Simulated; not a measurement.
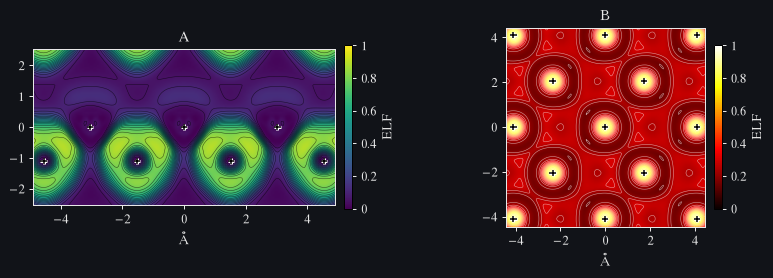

The ELF of 2 systems, each on a plane through atoms (crosses mark nuclei in the plane).

These are results of an electronic-structure code, DFT r2SCAN, scalar-relativistic, plane waves, PAW, not measurements.

System 1: AlN, the (010) plane of the conventional cell. Space group Imm2; a structure from a database of computed crystals, not necessarily the ambient phase; changed on purpose from its base cell (strain +0.0350 x Voigt [0, 0, 0, 0, 0, 1], atoms carried along); not relaxed (largest force 0.3 eV/Å).

System 2: Cu, the (100) plane of the conventional cell. Space group Cmcm; a cell that goes back to a database of computed crystals (as listed there, or changed since), not necessarily the ambient phase; computed without spin polarisation.

Which map belongs to which system?

Panel A is system 1, AlN: the plane holds Al and N. Al–N (1.87 Å): the ELF peaks at about 0.90 in the valence shell of N, 0.7 Å from its nucleus, and is about 0.85 at the midpoint. Panel B is system 2, Cu: the plane holds Cu. Cu–Cu (2.69 Å): the ELF is about 0.25 at the midpoint (no localised pair shows between them).

Of two timed runs behind this (r2SCAN single point; inputs of 2 atoms), the shorter took 15 s of wall time and the longer 2 min, on 1 to 2 threads of Intel Xeon at 2.5 GHz (Skylake/Cascade Lake). The hosts were shared, so the times are rough. The program was a development build.
